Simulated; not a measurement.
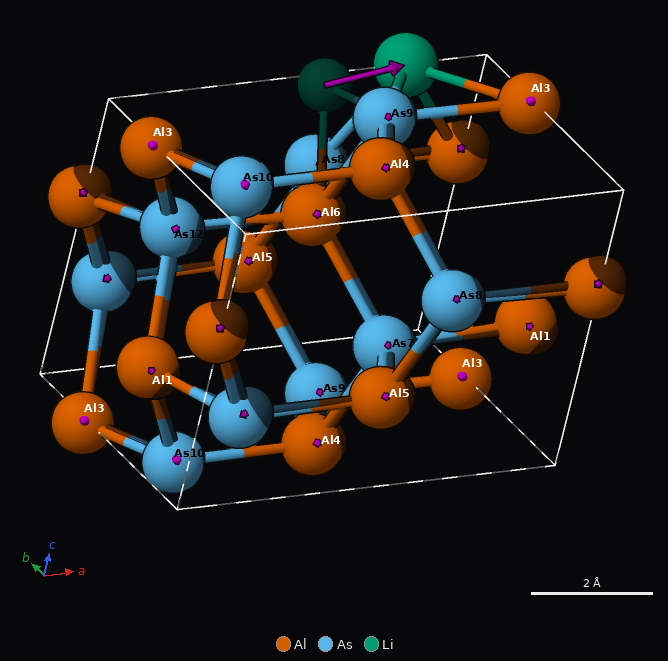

This is a relaxation of a defect cell of composition LiAl6As6 (cell charge +1). The starting structure is drawn faded, the final one solid; purple arrows show the displacements, at their true length.

A ball-and-stick model of the cell of the calculation, seen slightly off an axis.

Case: Li interstitial, charge +1, atoms relaxed.

Method: DFT PBE, scalar-relativistic, plane waves, PAW. (plane-wave cutoff 420 eV; k-point mesh 2 × 3 × 3; occupations gaussian; smearing width 0.02 eV; mesh shifted by (0.5, 0, 0); no spin polarisation; atoms relaxed in a fixed cell; force threshold 0.02 eV/Å; at most 60 steps)

### Which element moves most?

Lithium: up to 1.46 Å, against 0.16 Å for aluminium.

### What happened in the run?

The energy falls by 1.217 eV per cell of the calculation in 9 accepted moves (10 points after the start). Largest force component: 1.9 eV/Å at the start, 0.0077 eV/Å at the end. 1 step only repeated the SCF at the same geometry. The largest move is that of the Li atom, 1.46 Å roughly along +a. Largest moves by element: Li 1.46 Å, Al 0.16 Å, As 0.16 Å. The lattice vectors keep their values. Among the contacts that change: As–Li 4.444 → 3.096 Å, As–Li 4.407 → 3.096 Å, As–Li 4.271 → 3.097 Å, Al–Li 3.817 → 2.787 Å. Near contacts open, among them: Al–Li (2.19 → 3.10 Å). Among the angles between lasting bonds that change: Al–As–Li 99.6° → 65.6°, Al–As–Li 99.3° → 65.6°, Al–As–Li 98.4° → 65.6°. The run took 58 s on 4 threads of Intel(R) Xeon(R) Platinum 8259CL CPU @ 2.50GHz (Skylake/Cascade Lake), with other jobs on the host, peak memory 0.82 GiB.

Limits of the set-up: the periodic images lie only 6.6 Å apart, so the values are limited by the cell's size; the cell is charged, on a uniform background, and energies carry no finite-size correction.
